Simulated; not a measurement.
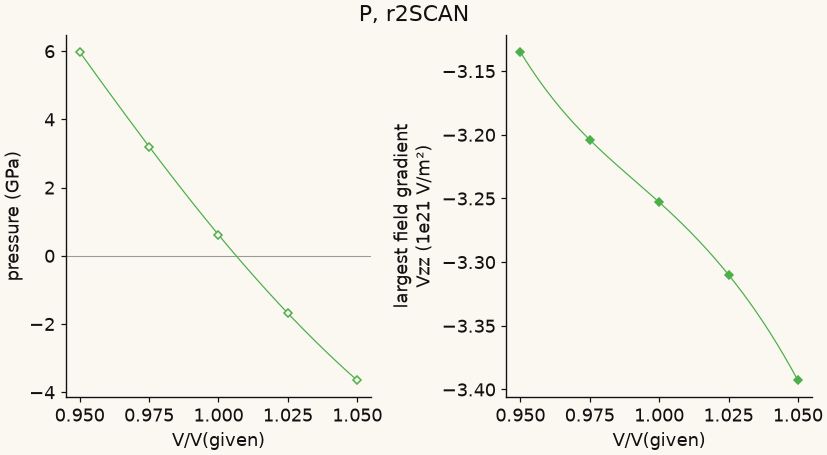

The picture above shows the pressure and largest field gradient Vzz against V/V(given) for P, space group R-3m (No. 166).

Cell as given: a = 3.710 Å, b = 3.710 Å, c = 3.710 Å, α = 55.44°, β = 55.44°, γ = 55.44°; 2 atoms.

Computed with an electronic-structure code: periodic Kohn-Sham DFT of a crystal at fixed atoms, scaled to the stated factor times the given cell; pressure positive in compression. Level: r2SCAN.

method frozen-core PAW; relativity scalar; k mesh 14×14×14; occupations Fermi–Dirac; smearing width 0.05 eV; wave cutoff 500 eV; PAW set soft_2.

V(given) is 16.14 Å³/atom.

What does the pressure do across the range?

Answer. It falls from 5.976 GPa at V/V(given) 0.950 to −3.658 GPa at 1.050, and changes sign near 1.007.

What does the largest field gradient Vzz do across the range?

Answer. It falls from −3.135 1e21 V/m² at V/V(given) 0.950 to −3.393 1e21 V/m² at 1.050.

What does the calculation give for the volume at zero pressure from a fit of the pressures?

Answer. 16.2 Å³/atom.

What does the calculation give for the bulk modulus from that fit?

Answer. 94 GPa.

Limits of the calculation: PAW files made with PBE; no gap: field gradients move with the k mesh; the atomic fractions, and in a volume scan the shape, are frozen while scaling, which makes layered, chain and framework solids too stiff.

Run times: 5 timed runs behind this (inputs of 2 atoms) needed 15 to 37 s of wall time each (median 15 s), on one thread (processor not recorded). The program was a development build.
